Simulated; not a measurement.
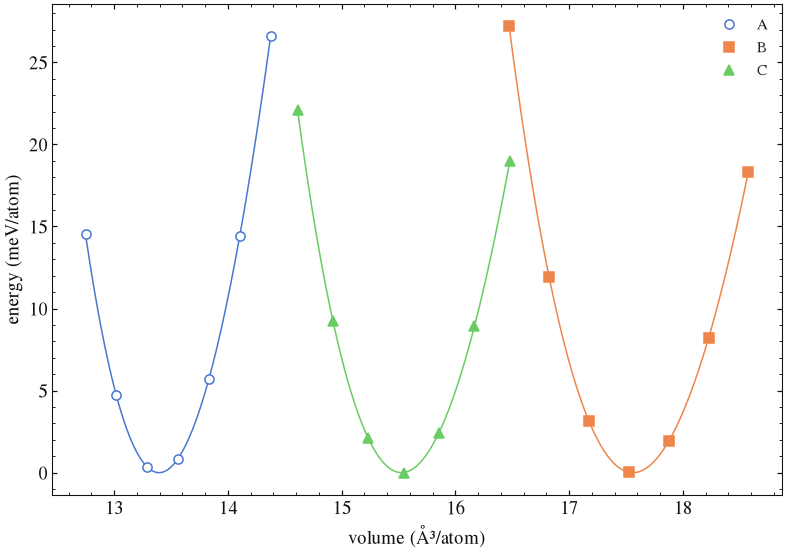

Plotted: energy against volume, with one curve for each compound, for CoTe, NiS and NiSe (all in space group P6_3/mmc (No. 194)). The labels are replaced by letters.

Computed with an electronic-structure code: all-electron LAPW DFT, collinear spins; energies at scaled volumes of the given cell, shape and fractions fixed, counted from the fit's minimum, third-order Birch-Murnaghan fit. Level: PBE, collinear spin.

occupations Fermi–Dirac; smearing width 0.05 eV; potentials all electron LAPW, scalar relativistic.

Which letter stands for which compound?

A: NiS; B: CoTe; C: NiSe.

Keep in mind: the program warns: seeded moment not kept; the atomic fractions, and in a volume scan the shape, are frozen while scaling, which makes layered, chain and framework solids too stiff.

Cost: 3 timed runs behind this (PBE equation of state; inputs of 4 atoms) took 3.3 to 6.2 min of wall time each, on 4 threads of Intel Xeon at 2.5 GHz (Skylake/Cascade Lake) or Intel Xeon at 2.7 GHz. The hosts were shared with other jobs. The program was a development build.
